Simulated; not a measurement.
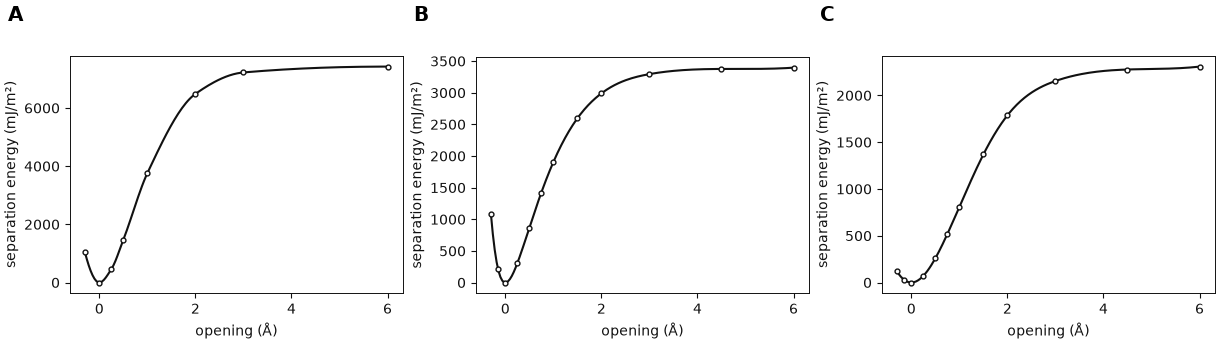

Each panel shows the separation energy against opening for one of these solids: Al₃BC, P6_3/mmc (No. 194), 12.3 Å³/atom; Cd₂TeSe, P-4m2 (No. 115), 32.9 Å³/atom; TiB, Pnma (No. 62), 10.7 Å³/atom.

Computed with an electronic-structure code: rigid opening of a crystal across a plane by lengthening cell vector c along the normal, one cut a cell, unrelaxed, by plane-wave density functional theory with PAW datasets, free energies less that of the undisturbed cell, pressure positive in compression; scalar-relativistic. Level: PBE, no spin polarisation.

**Which panel belongs to which solid?**

A is TiB (separation energy from 0.0 mJ/m² to 7423.3 mJ/m²); B is Al₃BC (separation energy from 0.0 mJ/m² to 3396.1 mJ/m²); C is Cd₂TeSe (separation energy from 0.0 mJ/m² to 2307.7 mJ/m²).

For Al₃BC, limits of the calculation: gap closes along the scan on a mesh chosen for the insulator; odd k mesh can miss points on the zone edge.

For Cd₂TeSe, limits of the calculation: gap closes along the scan on a mesh chosen for the insulator; odd k mesh can miss points on the zone edge.

Cost: 32 of the runs behind this (PBE single point; inputs of 8 to 16 atoms) took 2.9 s to 2 min of wall time each (median 25 s), on 2 threads of AMD EPYC 7B13 (Zen 3) or Intel Xeon at 2.8 GHz (Skylake/Cascade Lake). The hosts were shared, and the program was a development build.
